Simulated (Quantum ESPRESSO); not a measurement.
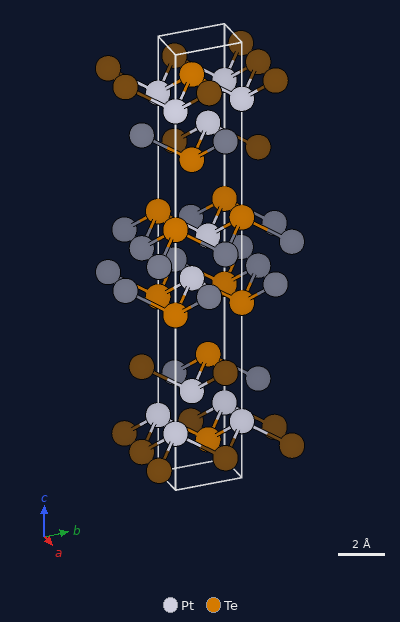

*The structure (ball-and-stick view of the cell 3 times as large as that of the calculation, set on its symmetry axes, seen slightly off an axis; neighbours outside the cell are drawn fainter). An atom can appear more than once, as a periodic image.*

# Run report: PtTe, single-point calculation

PtTe (R-3m, 4 atoms in the cell), computed with Kohn-Sham DFT of a periodic cell, r2SCAN, SG15 PBE 1.2 (Quantum ESPRESSO 7.5).

The structure derives from an entry of the Crystallography Open Database. The run did not end well. The volume is scaled by 0.94.

## Input file
```
&CONTROL
  calculation = 'scf'
  prefix = 'pwscf'
  outdir = './tmp'
  pseudo_dir = './pseudo'
  tprnfor = .true.
  tstress = .true.
  disk_io = 'nowf'
/
&SYSTEM
  ibrav = 0
  nat = 4
  ntyp = 2
  ecutwfc = 70
  nbnd = 45
  input_dft = 'r2scan'
  occupations = 'smearing'
  smearing = 'fd'
  degauss = 0.00367493
  nosym = .true.
  nr1 = 96
  nr2 = 96
  nr3 = 96
/
&ELECTRONS
  conv_thr = 1d-08
  electron_maxstep = 120
  mixing_beta = 0.5
/
ATOMIC_SPECIES
Pt   195.0840 Pt_ONCV_PBE-1.2.upf
Te   127.6000 Te_ONCV_PBE-1.2.upf
CELL_PARAMETERS angstrom
   1.9411146507    1.1207030661    6.5250558655
  -1.9411146507    1.1207030661    6.5250558655
   0.0000000000   -2.2414061323    6.5250558655
ATOMIC_POSITIONS crystal
Pt     0.1296666667    0.1296666667    0.1296666667
Pt     0.8703333333    0.8703333333    0.8703333333
Te     0.4020000000    0.4020000000    0.4020000000
Te     0.5980000000    0.5980000000    0.5980000000
K_POINTS automatic
3 3 3 0 0 0
```

Run as:
```bash
OMP_NUM_THREADS=1 mpirun -n 2 pw.x -nk 2 -in pw.in > pw.out
```

## Log
```
This program is part of the open-source Quantum ESPRESSO suite
     for quantum simulation of materials; please cite
         "P. Giannozzi et al., J. Phys.:Condens. Matter 21 395502 (2009);
         "P. Giannozzi et al., J. Phys.:Condens. Matter 29 465901 (2017);
         "P. Giannozzi et al., J. Chem. Phys. 152 154105 (2020);
          URL
     in publications or presentations arising from this work. More details at

     IMPORTANT: XC functional enforced from input :
     Exchange-correlation= R2SCAN
                           (   0   0   0   0   0 497 498)
     Any further DFT definition will be discarded
     Please, verify this is what you really want

     K-points division:     npool     =       2
     Subspace diagonalization in iterative solution of the eigenvalue problem:
     a serial algorithm will be used

     G-vector sticks info
     --------------------
     sticks:   dense  smooth     PW     G-vecs:    dense   smooth      PW
     Sum        2049    2049    589                45509    45509    7097

     Using Slab Decomposition

     bravais-lattice index     =            0
     lattice parameter (alat)  =      13.0378  a.u.
     unit-cell volume          =     574.7432 (a.u.)^3
     number of atoms/cell      =            4
     number of atomic types    =            2
     number of electrons       =        68.00
     number of Kohn-Sham states=           45
     kinetic-energy cutoff     =      70.0000  Ry
     charge density cutoff     =     280.0000  Ry
     scf convergence threshold =      1.0E-08
     mixing beta               =       0.5000
     number of iterations used =            8  plain     mixing
     Exchange-correlation= R2SCAN
                           (   0   0   0   0   0 497 498)

     celldm(1)=  13.037776  celldm(2)=   0.000000  celldm(3)=   0.000000
     celldm(4)=   0.000000  celldm(5)=   0.000000  celldm(6)=   0.000000

     crystal axes: (cart. coord. in units of alat)
               a(1) = (   0.281350   0.162437   0.945757 )
               a(2) = (  -0.281350   0.162437   0.945757 )
               a(3) = (   0.000000  -0.324875   0.945757 )

     reciprocal axes: (cart. coord. in units 2 pi/alat)
               b(1) = (  1.777147  1.026037  0.352451 )
               b(2) = ( -1.777147  1.026037  0.352451 )
               b(3) = ( -0.000000 -2.052073  0.352451 )

     PseudoPot. # 1 for Pt read from file:
     Pt_ONCV_PBE-1.2.upf
     Pseudo is Norm-conserving, Zval = 18.0
     Generated using ONCVPSP code by D. R. Hamann
     Using radial grid of  602 points,  8 beta functions with:
                l(1) =   0
                l(2) =   0
                l(3) =   1
                l(4) =   1
                l(5) =   2
                l(6) =   2
                l(7) =   3
                l(8) =   3

     PseudoPot. # 2 for Te read from file:
     Te_ONCV_PBE-1.2.upf
     Pseudo is Norm-conserving, Zval = 16.0
     Generated using ONCVPSP code by D. R. Hamann
     Using radial grid of  602 points,  6 beta functions with:
                l(1) =   0
                l(2) =   0
                l(3) =   1
                l(4) =   1
                l(5) =   2
                l(6) =   2

     atomic species   valence    mass     pseudopotential
     Pt               18.00   195.08400     Pt( 1.00)
     Te               16.00   127.60000     Te( 1.00)

     No symmetry found

   Cartesian axes

     site n.     atom                  positions (alat units)
         1        Pt     tau(   1) = (  -0.0000000  -0.0000000   0.3678995  )
         2        Pt     tau(   2) = (  -0.0000000  -0.0000000   2.4693717  )
         3        Te     tau(   3) = (  -0.0000000  -0.0000000   1.1405830  )
         4        Te     tau(   4) = (   0.0000000  -0.0000000   1.6966882  )

     number of k points=    14  Fermi-Dirac smearing, width (Ry)=  0.0037
                       cart. coord. in units 2pi/alat
        k(    1) = (   0.0000000   0.0000000   0.0000000), wk =   0.0740741
        k(    2) = (  -0.0000000  -0.6840244   0.1174838), wk =   0.1481481
        k(    3) = (  -0.5923825   0.3420122   0.1174838), wk =   0.1481481
        k(    4) = (  -0.5923825  -0.3420122   0.2349676), wk =   0.1481481
        k(    5) = (  -0.5923825   1.0260365   0.0000000), wk =   0.1481481
        k(    6) = (   0.5923825   0.3420122   0.1174838), wk =   0.1481481
        k(    7) = (   0.5923825  -0.3420122   0.2349676), wk =   0.1481481
        k(    8) = (   0.5923825   1.0260365   0.0000000), wk =   0.1481481
        k(    9) = (  -0.0000000   0.6840244   0.2349676), wk =   0.1481481
        k(   10) = (  -0.0000000   0.0000000   0.3524513), wk =   0.1481481
        k(   11) = (  -0.0000000   1.3680487   0.1174838), wk =   0.1481481
        k(   12) = (   1.1847650  -0.0000000  -0.0000000), wk =   0.1481481
        k(   13) = (   1.1847650  -0.6840244   0.1174838), wk =   0.1481481
        k(   14) = (   1.1847650   0.6840244  -0.1174838), wk =   0.1481481

     Dense  grid:    45509 G-vectors     FFT dimensions: (  96,  96,  96)

     WARNING: libxc functional with ID  497 depends
      on external parameters: check the user_guide of
      QE if you need to modify them or to check their
      default values.

     WARNING: libxc functional with ID  498 depends
      on external parameters: check the user_guide of
      QE if you need to modify them or to check their
      default values.

     Initial potential from superposition of free atoms

     starting charge      67.8685, renormalised to      68.0000
     Starting wfcs are random

     Self-consistent Calculation

     iteration #  1     ecut=    70.00 Ry     beta= 0.50
     Davidson diagonalization with overlap
     ethr =  1.00E-02,  avg # of iterations =  9.8

     total energy              =    -832.78276471 Ry
     estimated scf accuracy    <     111.18462899 Ry

     iteration #  2     ecut=    70.00 Ry     beta= 0.50
     Davidson diagonalization with overlap
     ethr =  1.00E-02,  avg # of iterations =  1.0

     total energy              =    -832.84546326 Ry
     estimated scf accuracy    <      33.73586350 Ry

     iteration #  3     ecut=    70.00 Ry     beta= 0.50
     Davidson diagonalization with overlap
     ethr =  1.00E-02,  avg # of iterations =  2.0

     total energy              =    -832.22222846 Ry
     estimated scf accuracy    <      13.33390860 Ry

     iteration #  4     ecut=    70.00 Ry     beta= 0.50
     Davidson diagonalization with overlap
     ethr =  1.00E-02,  avg # of iterations =  1.5

     total energy              =    -833.15443035 Ry
     estimated scf accuracy    <       0.21520534 Ry

     iteration #  5     ecut=    70.00 Ry     beta= 0.50
     Davidson diagonalization with overlap
     ethr =  3.16E-04,  avg # of iterations =  3.7

     total energy              =    -833.16433815 Ry
     estimated scf accuracy    <       0.01035937 Ry

     iteration #  6     ecut=    70.00 Ry     beta= 0.50
     Davidson diagonalization with overlap
     ethr =  1.52E-05,  avg # of iterations =  8.5

     total energy              =    -833.16652930 Ry
     estimated scf accuracy    <       0.00686925 Ry

     iteration #  7     ecut=    70.00 Ry     beta= 0.50
     Davidson diagonalization with overlap
     ethr =  1.01E-05,  avg # of iterations =  1.0

     total energy              =    -833.16652857 Ry
     estimated scf accuracy    <       0.00170261 Ry

     iteration #  8     ecut=    70.00 Ry     beta= 0.50
     Davidson diagonalization with overlap
```

## Outcome

```tsv
quantity	value
outcome	stopped at the time limit
space group (tolerance 0.01 Å)	R-3m (166)
hardware	2 threads of Intel Xeon (Granite Rapids), 32 GiB of memory available, shared host
wall time	6 min
peak memory	0.1 GiB
```

The run was cut off by its time limit, so the output is incomplete. Further notes kept with the run: potentials made for another functional. Points of doubt noted for this run: coarse mesh; potentials made for another functional.
